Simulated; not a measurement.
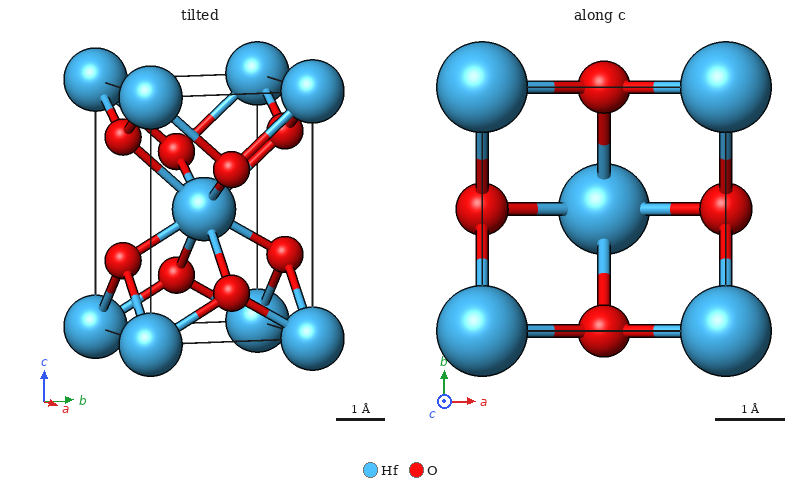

The image is a ball-and-stick drawing of a crystal, viewed slightly off an axis and along the c axis. The conventional unit cell is outlined; an atom on or near a face, edge or corner is repeated at each equivalent position.

HfO2, space group P4_2/nmc (No. 137), a = 3.577 Å, b = 3.577 Å, c = 5.202 Å, α = 90.00°, β = 90.00°, γ = 90.00°. It goes back to a structure listed in the Materials Project. Earlier steps of the study, as a rule a relaxation of our own, may have changed the cell and positions, so they can lie some per cent off the listed ones. It was run through an electronic-structure code as a DFT input.

This one geometry was computed with an electronic-structure code (DFT, plane waves, PAW) at six levels of theory: r2SCAN, PBE, PBE0, HSE06, LDA and LC-wPBE. It was relaxed beforehand with r2SCAN.

Which level gives the highest pressure at this volume, and what does that say about its equilibrium volume?

Highest: PBE (5.9 GPa), which points to the largest equilibrium volume. Lowest, with the smallest volume: LDA (-8.5 GPa). Levels within 0.5 GPa of each other can't be told apart.

How does the band gap change with the level of theory?

LDA: a gap of 4.51 eV, indirect; PBE: a gap of 4.73 eV, indirect; r2SCAN: a gap of 5.26 eV, indirect; HSE06: a gap of 6.37 eV, indirect; PBE0: a gap of 7.13 eV, indirect; LC-wPBE: a gap of 11.94 eV, indirect.

Collect the results in a table.

| level | cutoff (eV) | k-mesh of the run's cell | gap (eV) | pressure (GPa) |
| --- | --- | --- | --- | --- |
| r2SCAN | 500 | 8×8×6 | 5.26 | 0.0 |
| PBE | 420 | 8×8×6 | 4.73 | 5.9 |
| PBE0 | 420 | 4×4×4 | 7.13 | 0.0 |
| HSE06 | 420 | 4×4×4 | 6.37 | -0.1 |
| LDA | 420 | 8×8×6 | 4.51 | -8.5 |
| LC-wPBE | 420 | 4×4×4 | 11.94 | -0.9 |

Gaps are taken on the k-mesh, the band path or extra points of each run.

Wall times with 6 atoms in the input: LDA single point, 3 s; PBE band structure, 3.9 s; r2SCAN single point, 6.6 s; LC-wPBE single point, 26 s; PBE0 single point, 42 s; HSE06 single point, 42 s. They ran on 4 threads of Arm Neoverse V2. Launch command: `dft run input.yaml --threads 4 --pin off --max-ram 5529MiB --backend cpu --events-out ev --progress --plain --runs-dir out`. Each time covers all that its run computed. The hosts were shared, so the times are rough. The program was a development build.
